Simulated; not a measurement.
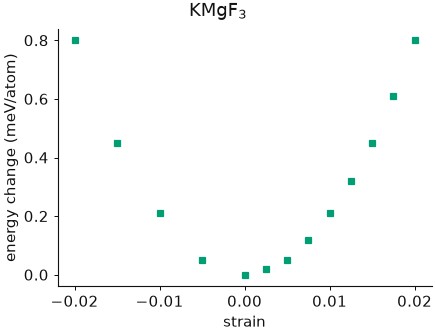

The picture above shows the energy change against strain for KMgF₃, space group Pm-3m (No. 221).

Cell as given: a = 3.986 Å, b = 3.986 Å, c = 3.986 Å, α = 90.00°, β = 90.00°, γ = 90.00°; 5 atoms.

Method: homogeneous strain of a crystal along one Voigt pattern with engineering shear, fractional coordinates fixed, by plane-wave density functional theory with PAW datasets, free energies less that of the undisturbed cell; scalar-relativistic. Level: PBE, no spin polarisation.

| setting | value |
| --- | --- |
| wave cutoff | 420 eV |
| k mesh | 6×6×6 |
| occupations | Gaussian |
| smearing width | 0.05 eV |
| k shift | (0, 0, 0) (mesh steps) |
| start | as given |
| strain pattern | (0, 0, 0, 0, 0, 1) (xx yy zz yz xz xy with engineering shear) |

The points at strain −0.015, −0.005, 0.01 and 0.02 follow from computed ones by symmetry.

The numbers behind the figure:

```csv
strain,energy change (meV/atom)
-0.0200,0.80
-0.0150,0.45
-0.0100,0.21
-0.0050,0.05
0.0000,0.00
0.0025,0.02
0.0050,0.05
0.0075,0.12
0.0100,0.21
0.0125,0.32
0.0150,0.45
0.0175,0.61
0.0200,0.80
```

Note: reference crystal is not relaxed.

Timing: 9 of the runs behind this (PBE single point; inputs of 5 atoms) needed 1.6 to 5 s of wall time each (median 3.5 s), on one thread of Arm Neoverse V2. Launch command: `dft run input.yaml --threads 1 --pin off --max-ram 2560MiB --backend cpu --events-out ev --progress --plain --runs-dir out`. The hosts were shared, so the times are rough. The program was a development build.
